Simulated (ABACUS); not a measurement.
**Si: density, localisation and related maps**

```yaml
crystal:
  lattice:
    - [6.67217, 0.00000, 0.00000]
    - [0.00000, 6.67217, 0.00000]
    - [0.00000, 0.00000, 6.67217]
  atoms:
    - { symbol: Si, position: [0.25000, 0.00000, 0.50000] }
    - { symbol: Si, position: [0.75000, 0.50000, 0.00000] }
    - { symbol: Si, position: [0.50000, 0.00000, 0.25000] }
    - { symbol: Si, position: [0.00000, 0.50000, 0.75000] }
    - { symbol: Si, position: [0.50000, 0.25000, 0.00000] }
    - { symbol: Si, position: [0.00000, 0.75000, 0.50000] }
    - { symbol: Si, position: [0.25000, 0.50000, 0.00000] }
    - { symbol: Si, position: [0.75000, 0.00000, 0.50000] }
    - { symbol: Si, position: [0.00000, 0.25000, 0.50000] }
    - { symbol: Si, position: [0.50000, 0.75000, 0.00000] }
    - { symbol: Si, position: [0.00000, 0.50000, 0.25000] }
    - { symbol: Si, position: [0.50000, 0.00000, 0.75000] }
```

Space group Im-3m; a cell that goes back to a database of computed crystals (as listed there, or changed since), not necessarily the ambient phase.

Theory: Kohn-Sham DFT of a periodic cell, PBE, PseudoDojo NC SR 0.4.1 PBE standard (ABACUS 3.10.1).

The density is the valence pseudo-density of a pseudopotential calculation; it isn't the true density close to the nuclei.

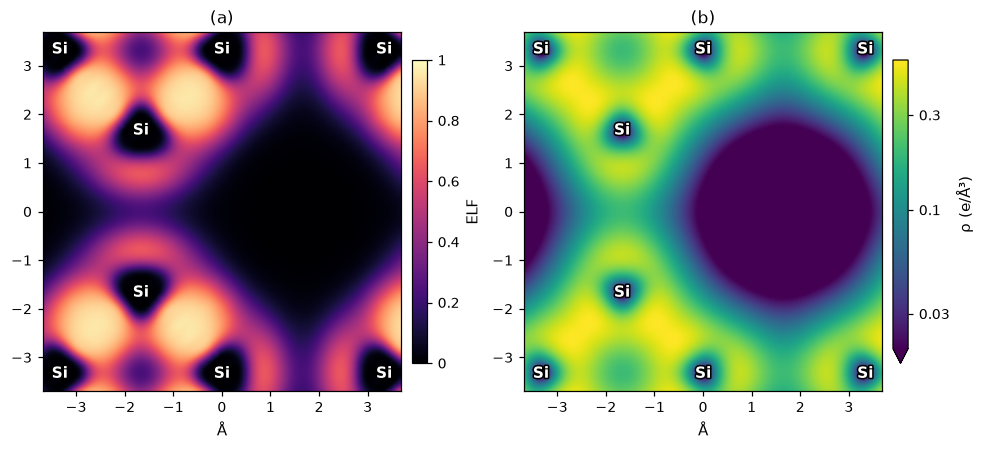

Figure 1. (a) electron localisation function; (b) valence charge density (pseudo) on the (010) plane of the conventional cell.

Describe what can be read from this map.

Answer.
- The section cuts through Si sites.
- Si–Si (2.36 Å): ρ at the midpoint is about 0.56 e/Å³; the ELF peaks at about 0.95 between the atoms; a shared electron pair.
- The density dies away to nearly zero in the voids.

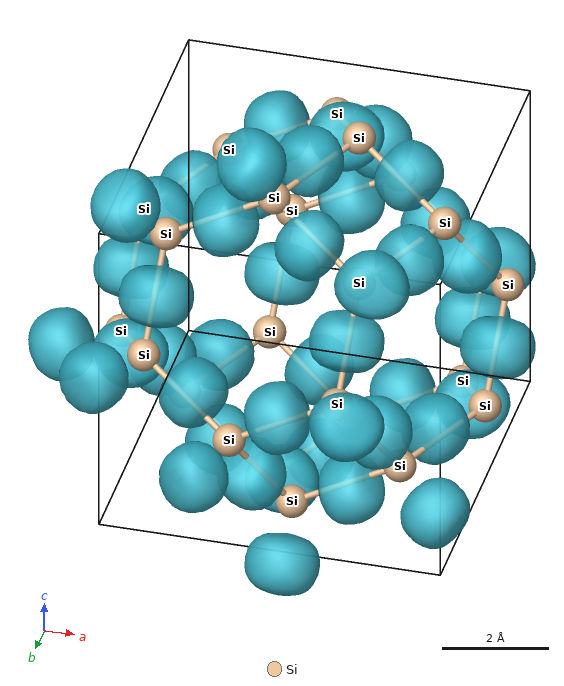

Figure 2. Isosurface of the ELF at 0.8 (cyan), seen at an oblique angle. Core shells and regions of very low density are left out. Sticks mark near contacts.

Where are the electrons localised?

Answer. The ELF exceeds this value in 24 regions between bonded Si–Si atoms (shared pairs), counted in one cell of 12 atoms. Regions shared between cells count once.

Timing: the PBE single point behind this (6 atoms in its input) needed 4.8 s (wall time) on 4 MPI ranks of Intel Xeon 6975P-C (Granite Rapids). The command was `OMP_NUM_THREADS=1 mpirun -np 4 abacus > log`. The host was shared, so the time is rough.
